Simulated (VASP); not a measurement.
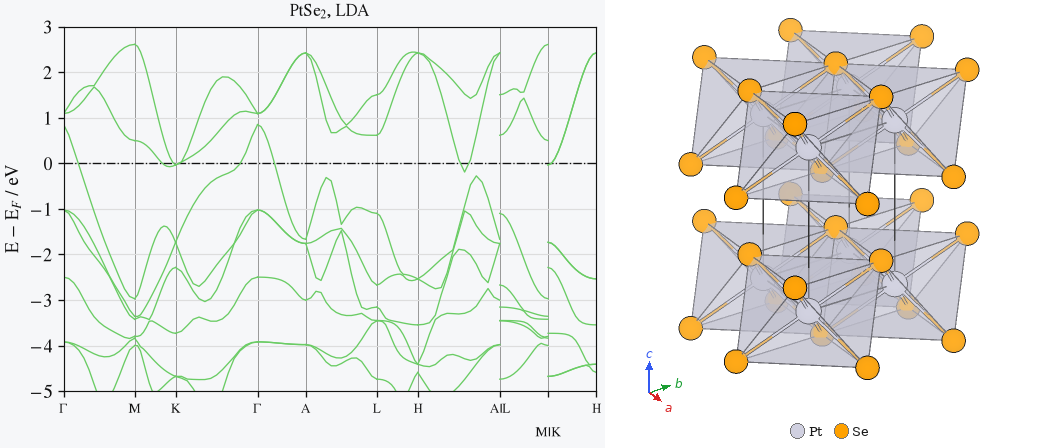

Band structure, beside the structure. Energies are counted from the Fermi level.

System: CdI2-type PtSe₂, space group P-3m1 (No. 164), 3 atoms in the cell.

```xyz
3
Lattice="3.7434 0.0000 0.0000 -1.8717 3.2419 0.0000 0.0000 0.0000 4.7643" Properties=species:S:1:pos:R:3 pbc="T T T"
Pt    0.0000    0.0000    4.7643
Se    0.0000    2.1613    1.2639
Se    1.8717    1.0806    3.5005
```

Level of theory: LDA, VASP PAW LDA potentials, release 64 (Pt, Se), no spin polarisation, no spin-orbit coupling, 9×9×6 k mesh, 520 eV cutoff, Gaussian smearing of 0.02 eV; code VASP 6.6.1.

### Does this material conduct, going by its bands?

A metal: bands cross the Fermi level along this path.

### By band count a gap could open at this filling. What closes it?

The last band that the electron count would fill rises to 0.85 eV above the Fermi level at Γ, leaving holes there, and the next band dips to 0.19 eV below it between H and A, holding electrons: an overlap of 1.04 eV.

Spin-orbit coupling is left out, which matters for Pt and Se. The cell was derived from a database entry in an earlier step, so it needn't be the measured one.

The LDA band structure behind this (3 atoms in its input) took 2 min of wall time on one MPI rank of Intel Xeon Platinum 8488C (Sapphire Rapids). Launch command: `mpirun -np 1 vasp_std > vasp.out`. The host was shared with other jobs, which can slow a run.
